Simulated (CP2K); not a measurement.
**LaP: 6 runs along one coordinate**

System: LaP (2 atoms in the cell).
Method: Kohn-Sham DFT of a periodic cell, PBEsol, GTH-PBE with UZH-DZVP basis, no spin polarisation (CP2K 2026.2).

The 6 runs differ only in the geometry, by an even scaling of the cell at fixed fractional positions. The structure derives from an entry of the Crystallography Open Database.

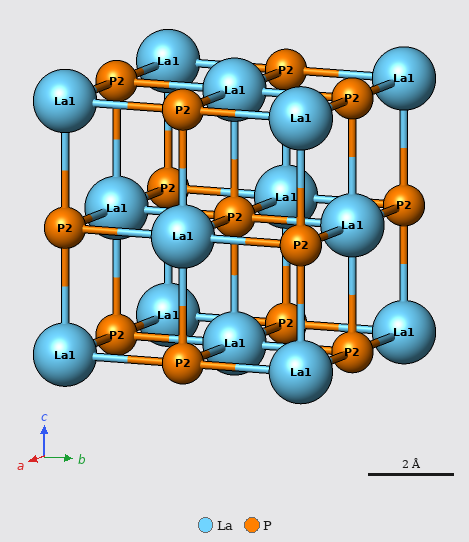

Figure 1. The structure of run 4 (ball-and-stick view of the cell 4 times as large as that of the calculation, set on its symmetry axes, seen slightly off an axis; atoms are numbered from 1 in the order of the input). An atom can appear more than once, as a periodic image.

## Input of run 4
```
&GLOBAL
  PROJECT lap_eos
  RUN_TYPE ENERGY_FORCE
  PRINT_LEVEL LOW
&END GLOBAL
&FORCE_EVAL
  METHOD QS
  STRESS_TENSOR ANALYTICAL
  &DFT
    BASIS_SET_FILE_NAME BASIS_MOLOPT_UCL
    BASIS_SET_FILE_NAME BASIS_MOLOPT_UZH
    POTENTIAL_FILE_NAME GTH_POTENTIALS
    WFN_RESTART_FILE_NAME previous-RESTART.kp
    &MGRID
      CUTOFF 450
      REL_CUTOFF 60
      NGRIDS 4
    &END MGRID
    &QS
      METHOD GPW
      EPS_DEFAULT 1.0E-9
    &END QS
    &KPOINTS
      SCHEME MONKHORST-PACK 8 8 8
      GAMMA_CENTERED T
      SYMMETRY T
      SYMMETRY_BACKEND SPGLIB
    &END KPOINTS
    &SCF
      SCF_GUESS RESTART
      EPS_SCF 1.0E-6
      MAX_SCF 100
      ADDED_MOS 15
      CHOLESKY OFF
      EPS_EIGVAL 1.0E-7
      &DIAGONALIZATION ON
        ALGORITHM STANDARD
      &END DIAGONALIZATION
      &MIXING ON
        METHOD BROYDEN_MIXING
        ALPHA 0.4
        BETA 1.5
        NBUFFER 8
      &END MIXING
      &SMEAR ON
        METHOD FERMI_DIRAC
        ELECTRONIC_TEMPERATURE [K] 1160.452
      &END SMEAR
    &END SCF
    &XC
      &XC_FUNCTIONAL
        &GGA_X_PBE_SOL
        &END GGA_X_PBE_SOL
        &GGA_C_PBE_SOL
        &END GGA_C_PBE_SOL
      &END XC_FUNCTIONAL
    &END XC
    &PRINT
      &KPOINTS ON
      &END KPOINTS
      &MULLIKEN ON
      &END MULLIKEN
      &MO ON
        ENERGIES T
        OCCUPATION_NUMBERS T
        &EACH
          QS_SCF 0
        &END EACH
        ADD_LAST NUMERIC
      &END MO
    &END PRINT
  &END DFT
  &SUBSYS
    &CELL
      A 4.2885332077 0.0000000000 0.0000000000
      B 2.1442666039 3.7139787029 0.0000000000
      C 2.1442666039 1.2379929009 3.5015727014
      PERIODIC XYZ
    &END CELL
    &COORD
      SCALED
      La  0.0000000000 0.0000000000 0.0000000000
      P   0.5000000000 0.5000000000 0.5000000000
    &END COORD
    &KIND La
      BASIS_SET DZVP-MOLOPT-SR-GTH-q11
      POTENTIAL GTH-PBE-q11
    &END KIND
    &KIND P
      BASIS_SET DZVP-MOLOPT-PBE-GTH-q5
      POTENTIAL GTH-PBE-q5
      POTENTIAL_FILE_NAME POTENTIAL_UZH
    &END KIND
    &PRINT
      &ATOMIC_COORDINATES ON
      &END ATOMIC_COORDINATES
      &CELL ON
      &END CELL
    &END PRINT
  &END SUBSYS
  &PRINT
    &FORCES ON
    &END FORCES
    &STRESS_TENSOR ON
    &END STRESS_TENSOR
  &END PRINT
&END FORCE_EVAL
```

Command:
```bash
OMP_NUM_THREADS=2 cp2k.psmp -i lap_eos.inp -o lap_eos.out
```

Lattice vectors (Å) and fractional positions of run 4:
```
   4.288533    0.000000    0.000000
   2.144267    3.713979    0.000000
   2.144267    1.237993    3.501573
La  0.000000  0.000000  0.000000
P   0.500000  0.500000  0.500000
```

Run 5 differs from it as follows:
```diff
-      A 4.2885332077 0.0000000000 0.0000000000
-      B 2.1442666039 3.7139787029 0.0000000000
-      C 2.1442666039 1.2379929009 3.5015727014
+      A 4.3163816063 0.0000000000 0.0000000000
+      B 2.1581908031 3.7380961235 0.0000000000
+      C 2.1581908031 1.2460320411 3.5243108236
```

## Results, with one run withheld

```csv
run,volume per atom (Å³),"free energy per atom, from the lowest run given (meV)",pressure (GPa)
1,25.699,18.41,4.62
2,26.245,6.03,2.67
3,26.792,0.00,0.90
4,27.886,4.54,−2.13
5,28.432,?,?
6,28.979,27.84,−4.61
```

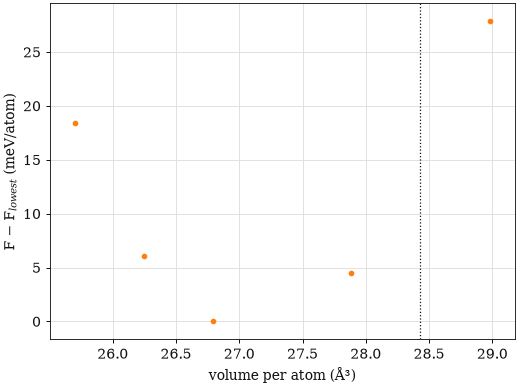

Figure 2. Free energy per atom of the runs given; the dotted line marks run 5.

Fit the runs given and predict run 5.

A cubic polynomial in V^(−2/3) (the Birch–Murnaghan form), fitted to the 5 runs given, misses them by at most 0.01 meV per atom. With x = V^(−2/3) − 0.11090 Å⁻², it reads F = −0.85122 + 117.27 x + 1.2163e+06 x² + 1.7031e+05 x³ (meV per atom). At run 5 it gives 14.07 meV per atom, and the run itself gives 14.08. The slope of the fit gives a pressure −dF/dV of −3.43 GPa there, and the run prints −3.43 GPa. The fit has its minimum at 27.095 Å³ per atom, where V d²F/dV² gives 78.6 GPa: the bulk modulus at this level, since symmetry fixes the shape and the positions.

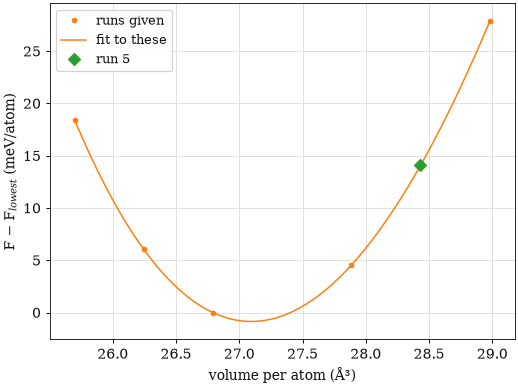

Figure 3. The fit and the withheld run.

## Some lines of the output (run 5)
```
[...]
 CELL| Volume [angstrom^3]:                                            56.864929
 CELL_REF| Volume [angstrom^3]:                                        56.864929
                        Smear method:                                FERMI_DIRAC
  Step     Update method      Time    Convergence         Total energy    Change
  Fermi energy:                                                 0.25678527883884
  Total energy:                                               -38.31003134013849
  Total energy (extrapolated to T->0):                        -38.30985372478840
 MO| E(Fermi):            0.256785 a.u.          6.987483 eV
```

Time and hardware: 6 timed runs behind this (PBEsol single point; inputs of 2 atoms) needed 36 to 48 s of wall time each (median 46 s), on 2 threads of Arm Neoverse V1. The hosts were shared with other jobs, which can slow a run.
